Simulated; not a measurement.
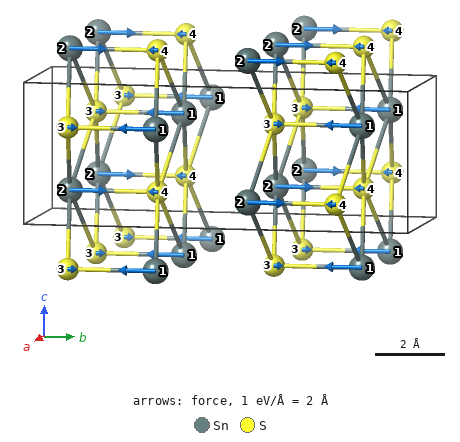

Starting geometry of solid SnS (set up in Cmcm) with the computed forces as blue arrows. The picture is a ball-and-stick view of the conventional cell (2 times the calculation's cell), seen slightly off an axis. Lengths and directions refer to the drawn axes.

The run lets cell and atoms move.

Computed with an electronic-structure code, Kohn-Sham DFT of a periodic cell, SVWN5, built-in PAW.

The input:
```yaml
crystal:
  lattice:
    - [2.074, -5.74, 0.0]
    - [2.074, 5.74, 0.0]
    - [0.0, 0.0, 4.177]
  atoms:
    - { symbol: Sn, position: [0.12, 0.88, 0.75] }
    - { symbol: Sn, position: [0.88, 0.12, 0.25] }
    - { symbol: S, position: [0.349, 0.651, 0.75] }
    - { symbol: S, position: [0.651, 0.349, 0.25] }
hamiltonian:
  xc: { exchange: slater, correlation: vwn5 }
  pseudopotentials: { kind: paw }
kpoints:
  mp_grid: { grid: [7, 7, 7] }
scf:
  occupations: { method: fermi_dirac, width: 0.05 }
output:
  forces: true
  stress: true
relax:
  f_tol: 0.01
  max_steps: 40
  cell: { stress_tol: 0.05 }
```

Command:
```bash
dft run input.yaml --threads 2 --pin off --max-ram 5120MiB --backend cpu --events-out ev --progress --plain --runs-dir out
```

Q: Is this structure relaxed? If not, where do the atoms go?

A: It isn't relaxed: the largest force vector, on Sn atoms, is 0.57 eV/Å. The final displacements follow the starting forces only in part (cosine between the two patterns 0.32). Over 6 accepted moves (7 points after the start) the energy falls by 52.9 meV per atom. The largest force component goes from 0.57 to 0.0012 eV/Å. The pressure goes from −5.79 to 0.00 GPa. At 1 point the geometry stayed and the basis and grid were re-selected for the new cell (energy shift of 0.4 meV per atom at most each time). The largest moves relative to the cell, 0.044 Å, are those of S3 and S4. S4 goes along +b. Largest moves by element: S 0.044 Å, Sn 0.029 Å. Cell: a 4.148 → 4.003 Å (−3.5 %), b 11.480 → 11.181 Å (−2.6 %), c 4.177 → 3.997 Å (−4.3 %). Volume −10.0 %. Among the contacts that change: Sn1–S4 2.965 → 2.842 Å, Sn1–S3 2.629 → 2.576 Å. Among the angles between lasting bonds that change: S3–Sn2–S3 166.2° → 168.9°, Sn2–S3–Sn2 166.2° → 168.9°. The space group stays Cmcm (No. 63).

The SVWN5 cell relaxation behind this (4 atoms in its input) took 30 s of wall time on 2 threads of Arm Neoverse V1, with a peak memory of 0.44 GiB. The host was shared with other jobs. The program was a development build.
